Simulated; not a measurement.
**Geometry relaxation of BaTiO₃ (part 2 of 2)**

BaTiO₃ (P4mm, 5 atoms in the cell); DFT PBE+U, scalar-relativistic, plane waves, PAW, Ueff = 4 eV on Ti d, no spin polarisation; cutoff 420 eV, 8×8×8 k-mesh, Gaussian smearing of 0.02 eV. The structure derives from a Materials Project entry.

Output, continued
```
SCF iter   1: F=—  HF=-10156.128929 eV  |F-HF|=—  |Δ(HF+E_count)|=         —  Δρ=1.34e-4  dr2=1.40e-5  ethr=3.28e-8  ⟨swp⟩=2.0  Hψ=9567  notcnv=0
preconditioner: auto → Resta (q_TF=auto, 2.507 Å⁻¹)  ε∞=5.7  [insulator: Δε(μ)=2.267 eV  Ē_g=11.929 eV  σ=0.020 eV  W_gap=1.00  n_scr=18 (ndim 8)  ℏωp=25.8 eV  f_vac=0.000  D(μ)=0.00/eV (n_scr^D=0)  ε∞_Penn≈5.7]
SCF iter   2: F=—  HF=-10156.128927 eV  |F-HF|=—  |Δ(HF+E_count)|=   2.01e-6  Δρ=7.72e-5  dr2=3.29e-6  ethr=3.28e-8  ⟨swp⟩=2.5  Hψ=3068  notcnv=0
SCF iter   3: F=—  HF=-10156.128926 eV  |F-HF|=—  |Δ(HF+E_count)|=   4.90e-7  Δρ=3.30e-5  dr2=7.66e-7  ethr=8.22e-9  ⟨swp⟩=2.3  Hψ=2969  notcnv=0
SCF iter   4: F=—  HF=-10156.128926 eV  |F-HF|=—  |Δ(HF+E_count)|=   1.27e-7  Δρ=9.41e-6  dr2=6.34e-8  ethr=1.92e-9  ⟨swp⟩=2.3  Hψ=3111  notcnv=0
SCF iter   5: F=-10156.128926 eV  HF=-10156.128926 eV  |F-HF|=2.48e-9  |Δ(HF+E_count)|=   8.75e-9  Δρ=3.23e-6  dr2=5.71e-9  ethr=6.21e-11  ⟨swp⟩=7.9  Hψ=11844  notcnv=0
SCF 9 converged in 5 iterations: F = -10156.128926 eV  dr2 = 5.71e-9
relax step   9: F+E_penalty+E_count = -10156.12892631 eV  Δ(F+E_penalty+E_count) = +1.038e-4 eV  max|allowed force component| = 3.832e-3 eV/Å  Δτ_max = 0.0009 Å  P = +0.044 GPa  Ω = 66.376 Å³  energy of the carried Pulay correction = -1.153e-4 eV  (5 SCF iters, dr2 threshold 2.49e-8 eV, accepted)
iter 1 solved again at ethr=3.07e-8 eV; its pass at ethr=3.10e-3 eV (dr2=1.23e-5 eV) is discarded
SCF iter   1: F=—  HF=-10156.129038 eV  |F-HF|=—  |Δ(HF+E_count)|=         —  Δρ=5.56e-6  dr2=7.52e-9  ethr=3.07e-8  ⟨swp⟩=3.2  Hψ=15218  notcnv=0
preconditioner: auto → Resta (q_TF=auto, 2.507 Å⁻¹)  ε∞=5.7  [insulator: Δε(μ)=2.270 eV  Ē_g=11.932 eV  σ=0.020 eV  W_gap=1.00  n_scr=18 (ndim 8)  ℏωp=25.8 eV  f_vac=0.000  D(μ)=0.00/eV (n_scr^D=0)  ε∞_Penn≈5.7]
SCF iter   2: F=—  HF=-10156.129037 eV  |F-HF|=—  |Δ(HF+E_count)|=   8.81e-7  Δρ=2.67e-6  dr2=2.08e-9  ethr=1.88e-11  ⟨swp⟩=3.0  Hψ=3444  notcnv=0
SCF iter   3: F=—  HF=-10156.129037 eV  |F-HF|=—  |Δ(HF+E_count)|=   1.22e-9  Δρ=1.43e-6  dr2=6.61e-10  ethr=5.20e-12  ⟨swp⟩=2.0  Hψ=2545  notcnv=0
SCF iter   4: F=—  HF=-10156.129037 eV  |F-HF|=—  |Δ(HF+E_count)|=  4.78e-10  Δρ=3.08e-7  dr2=6.66e-11  ethr=1.65e-12  ⟨swp⟩=2.3  Hψ=3158  notcnv=0
SCF iter   5: F=-10156.129037 eV  HF=-10156.129037 eV  |F-HF|=1.46e-11  |Δ(HF+E_count)|=  3.64e-12  Δρ=2.19e-7  dr2=2.75e-11  ethr=1.00e-12  ⟨swp⟩=6.0  Hψ=9297  notcnv=0
SCF 10 converged in 5 iterations: F = -10156.129037 eV  dr2 = 2.75e-11
relax step  10: F+E_penalty+E_count = -10156.12903699 eV  Δ(F+E_penalty+E_count) = -1.107e-4 eV  max|allowed force component| = 3.830e-3 eV/Å  Δτ_max = 0.0000 Å  P = +0.045 GPa  Ω = 66.376 Å³  stress off target by 4.91e-2 GPa  SCF on the basis re-selected at this cell (its energy is not comparable with the rows above)  (5 SCF iters)
```

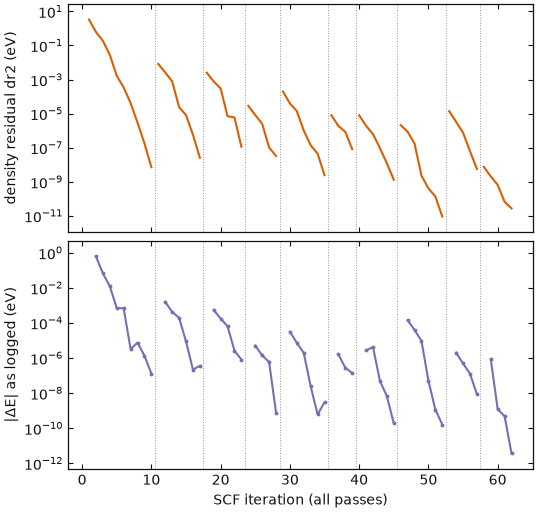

Convergence of the self-consistent field: density residual dr2 and size of the energy change against the SCF iteration. The dotted lines part the SCF passes of the relaxation: geometry steps, rejected trials and re-solves on a re-selected basis. The 10 passes take 4 to 10 iterations each, 62 in all.

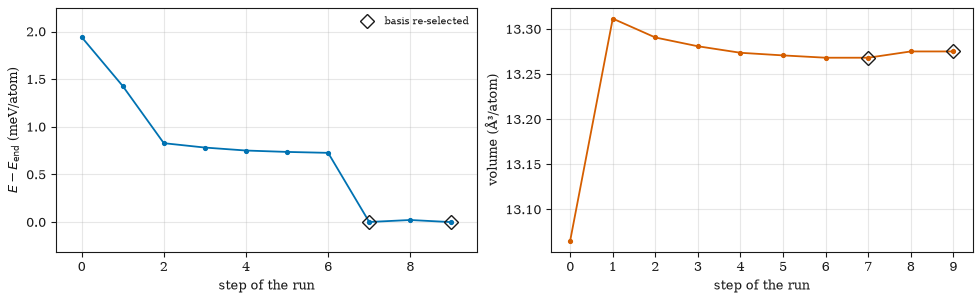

Progress of the relaxation, step by step (the first geometry is step 0 here and step 1 in the log).

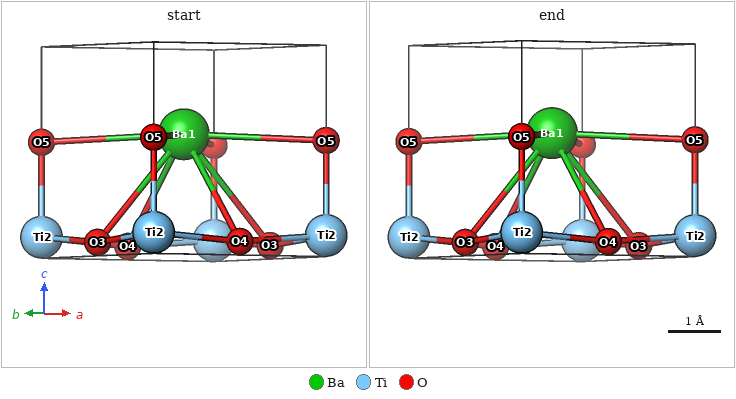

Before (left) and after (right) the relaxation, at one scale (ball-and-stick view of the cell of the calculation, seen at an oblique angle). Over 7 geometry steps the energy falls by 1.9 meV per atom. Largest force component: 0.22 eV/Å at the start, 0.0038 eV/Å at the end. The pressure goes from 2.72 to 0.05 GPa. Ba1 moves most relative to the cell: 0.009 Å. Largest moves by element: Ba 0.009 Å, O 0.003 Å, Ti 0.003 Å. The drawn cell changes as follows: a = b 3.990 → 4.011 Å (+0.5 %), c 4.103 → 4.126 Å (+0.6 %); the volume changes by +1.6 %. Distances before and after: Ba1–O3 2.916 → 2.941 Å, Ba1–O5 2.825 → 2.840 Å, Ti2–O5 1.842 → 1.856 Å, Ti2–O3 2.001 → 2.011 Å. The space group stays P4mm (No. 99). The energy change given includes the shifts at the re-selections in mid-walk, which come without any move. A last SCF at the same geometry on a re-selected plane-wave basis shifts the energy by next to nothing (0.0 meV per atom). (Atoms are counted from 1 in the order of the input.)

```
basis re-selected at this cell: Δ(F+E_penalty+E_count) = -1.107e-4 eV, ΔP = +0.001 GPa vs the last step (what re-selecting the basis moved, of the pressure what is left beyond the Pulay correction that the steps carried, after the strain that the cell walked since its last selection, with what the two solves' SCF thresholds leave and, on support functions, any second-order correction that the steps lacked; it is no measure of the basis error at this ecutwfc). This SCF's stress stands 4.91e-2 GPa from its target on what of the cell is left free (relax.cell.stress_tol is 5.00e-2 GPa) and its largest allowed force component is 3.83e-3 eV/Å (relax.f_tol is 5.00e-3 eV/Å): within both
SCF converged after 5 iterations
Free energy (F): -10156.129037 eV
Harris-Foulkes:  -10156.129037 eV  (|F-HF|=1.46e-11)
Internal energy: -10156.129037 eV  (E = F + TS)
E sigma→0 (E₀):  -10156.129037 eV
Fermi energy:    11.259331 eV
--- Per-component energies (eV) ---
  E_band       = -161.644812
  E_kinetic    = 967.732999
  E_local      = -2147.728034  (includes V_loc(G=0)·N_el)
  E_nonlocal   = 202.074482
  E_hartree    = 833.553289
  E_xc         = -491.128467
  E_vxc        = -545.618617  (∫ρ·V_xc dr)
  E_hubbard    = 3.367385  (on-site DFT+U / exact-exchange correction)
  E_vhub       = 2.349380  (the Hubbard potential's part of the band-sum identity)
  E_paw        = -6743.627786  (= ΣΔE_a)
  E_vpaw       = -307.569032  (= ΣTr[D̂ρ^β])
  E_aug_tail   = 0.007436  (compensation charges beyond the density's cutoff)
  E_ewald      = -2780.380342
  E_smearing   = -0.000000  (= −TS)
  E_closure    = 0.000000  (closes the sum)
  Σ components = -10156.129037   (vs F -10156.129037, Δ=0.00e0)
--- Forces (eV/Å), atoms counted from 1 ---
  atom   1  Ba    -0.00000000     0.00000000     0.00300684
  atom   2  Ti     0.00000000     0.00000000     0.00085892
  atom   3  O     -0.00000000     0.00000000    -0.00383227
  atom   4  O      0.00000000     0.00000000    -0.00383227
  atom   5  O      0.00000000     0.00000000     0.00378704
  max |Σ_I F_I| component: 1.17e-5 eV/Å
--- Stress (GPa, compression-positive) ---
        0.049061       0.000000      -0.000000
        0.000000       0.049061       0.000000
       -0.000000       0.000000       0.038041
  P = ⅓ Tr σ = 0.0454 GPa (0.454 kbar)
--- Band table (eV; the first three rows and the last of 75) ---
  k-point 0: bands = ["-47.6082", "-23.8343", "-23.7651", "-23.7651", "-14.8166", "-6.8280", "-6.1031", "-5.9997", "-0.0291", "0.0161", "0.0161", "7.5561", "7.6339", "7.6339", "8.7104", "8.7104", "8.8849", "9.5071", "9.6813", "9.6813", "12.3941", "12.6803", "12.6803", "13.8278", "13.9704"]
  k-point 1: bands = ["-47.6081", "-23.8387", "-23.7650", "-23.7650", "-14.8040", "-6.8294", "-6.1126", "-5.9966", "0.0337", "0.0360", "0.0360", "7.3235", "7.5971", "7.5971", "8.6039", "8.6039", "8.7730", "9.2364", "9.6355", "9.6355", "12.4076", "12.8513", "12.8513", "13.8290", "14.3047"]
  k-point 2: bands = ["-47.6078", "-23.8492", "-23.7645", "-23.7645", "-14.7734", "-6.8591", "-6.1045", "-5.9891", "0.0852", "0.0852", "0.1840", "6.7922", "7.4838", "7.4838", "8.4062", "8.4062", "8.5257", "8.7114", "9.5226", "9.5226", "12.4407", "13.2421", "13.2421", "13.8327", "14.9596"]
  k-point 74: bands = ["-47.6063", "-23.8596", "-23.8028", "-23.8028", "-14.5896", "-6.0938", "-5.9083", "-5.9083", "-0.6384", "-0.6384", "-0.5170", "5.4873", "6.3376", "6.3762", "7.7203", "7.7684", "7.7684", "9.8625", "9.8625", "10.1245", "14.2454", "14.2454", "14.3317", "16.2749", "16.5747"]
Occupation matrices written to [file]
--- Relaxed structure (8 steps of the walk, 8 accepted, 2 SCFs on fresh bases) ---
  F+E_penalty+E_count = -10156.12903699 eV   max|allowed force component| = 3.830e-3 eV/Å   (the final SCF, on the basis selected at the relaxed cell)
  cell:  # Å, volume = 66.3759 Å³
    - [4.011029621474117, 0.0, -1.2975749167671756e-32]
    - [0.0, 4.011029621474117, 0.0]
    - [-1.3340844180580155e-32, 0.0, 4.125710730163488]
  atoms:
    - { symbol: Ba, position: [0.5, 0.5, 0.5848172304186489] }
    - { symbol: Ti, position: [1.1583440127559625e-34, 0.0, 0.09922817917245794] }
    - { symbol: O, position: [5.7434557299149796e-34, 0.5, 0.06337740997553858] }
    - { symbol: O, position: [0.5, 0.0, 0.06337740997553858] }
    - { symbol: O, position: [-1.978837688458102e-34, 0.0, 0.5491967604578162] }
```

Trajectory as extended XYZ (Å, eV, eV/Å), 10 frames, from step=1 to step=10
```
5
Lattice="3.9904 0.0000 0.0000 0.0000 3.9904 0.0000 0.0000 0.0000 4.1027" Properties=species:S:1:pos:R:3:forces:R:3 step=1 energy=-10156.11933 pressure_GPa=2.72
Ba    1.9952    1.9952    2.3900    0.0000   0.0000   0.0521
Ti    0.0000    0.0000    0.4104    0.0000   0.0000  -0.2099
O     0.0000    1.9952    0.2635    0.0000   0.0000  -0.0316
O     1.9952    0.0000    0.2635    0.0000   0.0000  -0.0316
O     0.0000    0.0000    2.2522    0.0000   0.0000   0.2210
5
Lattice="4.0134 0.0000 0.0000 0.0000 4.0134 0.0000 0.0000 0.0000 4.1322" Properties=species:S:1:pos:R:3:forces:R:3 step=2 energy=-10156.12190 pressure_GPa=-0.22
Ba    2.0067    2.0067    2.4383    0.0000   0.0000  -0.1383
Ti    0.0000    0.0000    0.4041    0.0000   0.0000   0.1308
O     0.0000    2.0067    0.2608    0.0000   0.0000  -0.0559
O     2.0067    0.0000    0.2608    0.0000   0.0000  -0.0559
O     0.0000    0.0000    2.2556    0.0000   0.0000   0.1194
5
Lattice="4.0117 0.0000 0.0000 0.0000 4.0117 0.0000 0.0000 0.0000 4.1292" Properties=species:S:1:pos:R:3:forces:R:3 step=3 energy=-10156.12490 pressure_GPa=-0.13
Ba    2.0058    2.0058    2.4154    0.0000   0.0000   0.0158
Ti    0.0000    0.0000    0.4139    0.0000   0.0000  -0.0398
O     0.0000    2.0058    0.2600    0.0000   0.0000   0.0089
O     2.0058    0.0000    0.2600    0.0000   0.0000   0.0089
O     0.0000    0.0000    2.2663    0.0000   0.0000   0.0061
5
Lattice="4.0105 0.0000 0.0000 0.0000 4.0105 0.0000 0.0000 0.0000 4.1285" Properties=species:S:1:pos:R:3:forces:R:3 step=4 energy=-10156.12513 pressure_GPa=-0.00
Ba    2.0053    2.0053    2.4169    0.0000   0.0000   0.0004
Ti    0.0000    0.0000    0.4126    0.0000   0.0000  -0.0259
O     0.0000    2.0053    0.2602    0.0000   0.0000   0.0019
O     2.0053    0.0000    0.2602    0.0000   0.0000   0.0019
O     0.0000    0.0000    2.2650    0.0000   0.0000   0.0218
5
Lattice="4.0101 0.0000 0.0000 0.0000 4.0101 0.0000 0.0000 0.0000 4.1272" Properties=species:S:1:pos:R:3:forces:R:3 step=5 energy=-10156.12528 pressure_GPa=-0.06
Ba    2.0050    2.0050    2.4144    0.0000   0.0000  -0.0020
Ti    0.0000    0.0000    0.4090    0.0000   0.0000   0.0174
O     0.0000    2.0050    0.2611    0.0000   0.0000  -0.0002
O     2.0050    0.0000    0.2611    0.0000   0.0000  -0.0002
O     0.0000    0.0000    2.2673    0.0000   0.0000  -0.0150
5
Lattice="4.0103 0.0000 0.0000 0.0000 4.0103 0.0000 0.0000 0.0000 4.1259" Properties=species:S:1:pos:R:3:forces:R:3 step=6 energy=-10156.12535 pressure_GPa=-0.00
Ba    2.0051    2.0051    2.4138    0.0000   0.0000  -0.0008
Ti    0.0000    0.0000    0.4096    0.0000   0.0000   0.0012
O     0.0000    2.0051    0.2609    0.0000   0.0000   0.0008
O     2.0051    0.0000    0.2609    0.0000   0.0000   0.0008
O     0.0000    0.0000    2.2662    0.0000   0.0000  -0.0020
5
Lattice="4.0108 0.0000 0.0000 0.0000 4.0108 0.0000 0.0000 0.0000 4.1240" Properties=species:S:1:pos:R:3:forces:R:3 step=7 energy=-10156.12540 pressure_GPa=-0.00
Ba    2.0054    2.0054    2.4121    0.0000   0.0000  -0.0007
Ti    0.0000    0.0000    0.4087    0.0000   0.0000   0.0015
O     0.0000    2.0054    0.2610    0.0000   0.0000   0.0001
O     2.0054    0.0000    0.2610    0.0000   0.0000   0.0001
O     0.0000    0.0000    2.2658    0.0000   0.0000  -0.0010
5
Lattice="4.0108 0.0000 0.0000 0.0000 4.0108 0.0000 0.0000 0.0000 4.1240" Properties=species:S:1:pos:R:3:forces:R:3 step=8 energy=-10156.12903 pressure_GPa=0.09
Ba    2.0054    2.0054    2.4121    0.0000   0.0000  -0.0007
Ti    0.0000    0.0000    0.4087    0.0000   0.0000   0.0015
O     0.0000    2.0054    0.2610    0.0000   0.0000   0.0001
O     2.0054    0.0000    0.2610    0.0000   0.0000   0.0001
O     0.0000    0.0000    2.2658    0.0000   0.0000  -0.0011
5
Lattice="4.0110 0.0000 0.0000 0.0000 4.0110 0.0000 0.0000 0.0000 4.1257" Properties=species:S:1:pos:R:3:forces:R:3 step=9 energy=-10156.12893 pressure_GPa=0.04
Ba    2.0055    2.0055    2.4128    0.0000   0.0000   0.0030
Ti    0.0000    0.0000    0.4094    0.0000   0.0000   0.0009
O     0.0000    2.0055    0.2615    0.0000   0.0000  -0.0038
O     2.0055    0.0000    0.2615    0.0000   0.0000  -0.0038
O     0.0000    0.0000    2.2658    0.0000   0.0000   0.0038
5
Lattice="4.0110 0.0000 0.0000 0.0000 4.0110 0.0000 0.0000 0.0000 4.1257" Properties=species:S:1:pos:R:3:forces:R:3 step=10 energy=-10156.12904 pressure_GPa=0.05
Ba    2.0055    2.0055    2.4128    0.0000   0.0000   0.0030
Ti    0.0000    0.0000    0.4094    0.0000   0.0000   0.0009
O     0.0000    2.0055    0.2615    0.0000   0.0000  -0.0038
O     2.0055    0.0000    0.2615    0.0000   0.0000  -0.0038
O     0.0000    0.0000    2.2658    0.0000   0.0000   0.0038
```

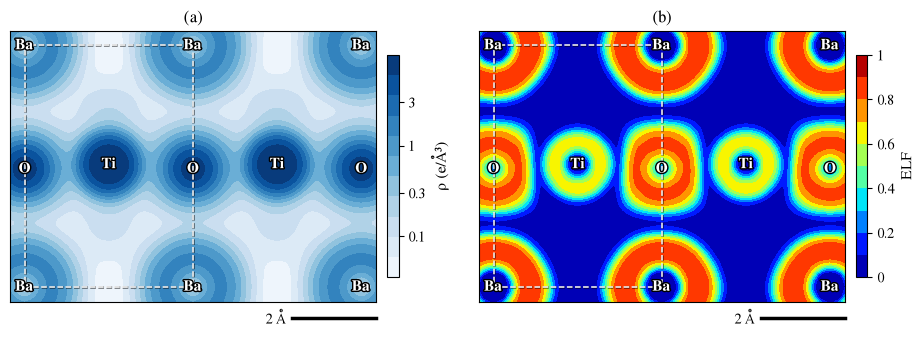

(a) valence electron density; (b) electron localisation function on the (011̄) plane of the conventional cell. The section cuts through Ba, Ti and O sites. Ti–O (2.01 Å): ρ at the midpoint is about 0.61 e/Å³; the ELF is about 0.20 at the midpoint. Away from the nuclei the density in this plane falls to 0.04 e/Å³ at its lowest. The strong features right at Ba and Ti lie inside the PAW spheres (semicore, d or f shells) and say nothing about bonding. The plotted fields are those of the smooth pseudo-waves, so they aren't physical inside the PAW spheres.

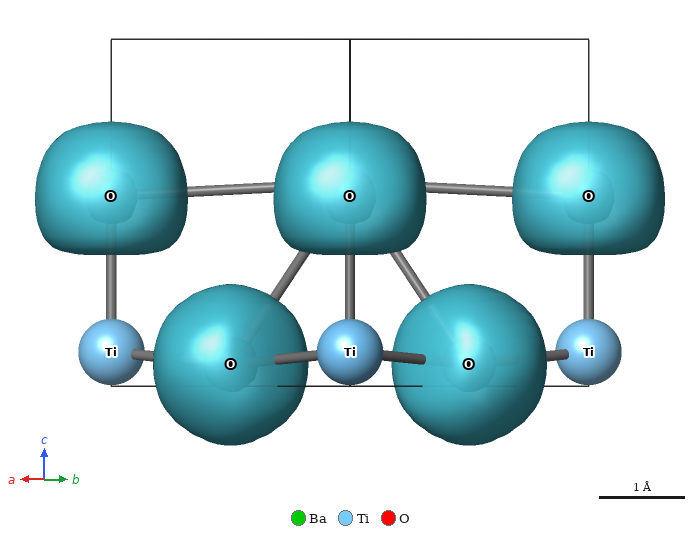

Isosurface of the electron localisation function at 0.65 (cyan), seen along [110]. Core shells and regions of very low density are left out. Sticks mark near contacts. The outline is the cell set on symmetry axes. Profiles from the grid: Ti–O (1.86 Å): the ELF is about 0.25 at the midpoint. Ba–O (2.81 Å): the ELF is about 0.10 at the midpoint (a contact without a shared pair).

This output came from the following input.

The input
```yaml
crystal:
  lattice:
    - [3.99037921, 0.0, 0.0]
    - [0.0, 3.99037921, 0.0]
    - [0.0, 0.0, 4.10265539]
  atoms:
    - { symbol: Ba, position: [0.5, 0.5, 0.58254146] }
    - { symbol: Ti, position: [0.0, 0.0, 0.1000427] }
    - { symbol: O, position: [0.0, 0.5, 0.06422054] }
    - { symbol: O, position: [0.5, 0.0, 0.06422054] }
    - { symbol: O, position: [0.0, 0.0, 0.54897175] }
basis:
  ecutwfc: 420
kpoints:
  mp_grid: { grid: [8, 8, 8] }
hamiltonian:
  xc: pbe
  hubbard: { sites: [{ species: Ti, l: d, u_eff: 4.0 }] }
scf:
  occupations: { method: gaussian, width: 0.02 }
output:
  forces: true
  stress: true
  eigenvalues: true
  write_density: true
  write_potential: true
  elf: true
  volumetric_format: npy
relax:
  adjacent_minimum: "off"
  f_tol: 0.005
  max_steps: 80
  cell: { stress_tol: 0.05 }
```

Launch command:
```bash
dft run input.yaml --threads 1 --pin off --max-ram 2560MiB --backend cpu --events-out ev --progress --plain --runs-dir out
```

Key numbers

```csv
quantity,value
outcome,converged
space group (tolerance 0.01 Å),P4mm (99)
electrons treated,40
free energy,−10156.1290 eV
Fermi energy,11.259 eV
gap on the k-point mesh,2.27 eV
pressure,0.05 GPa
final volume,66.38 Å³
largest force (length of the vector) at the end,0.004 eV/Å
final cell,"a = 4.011 Å, b = 4.011 Å, c = 4.126 Å, α = 90.00°, β = 90.00°, γ = 90.00°"
hardware,"1 thread of Intel Xeon @ 2.70GHz, 189 GiB of memory available, shared host"
wall time,2.9 min
peak memory,0.5 GiB
```
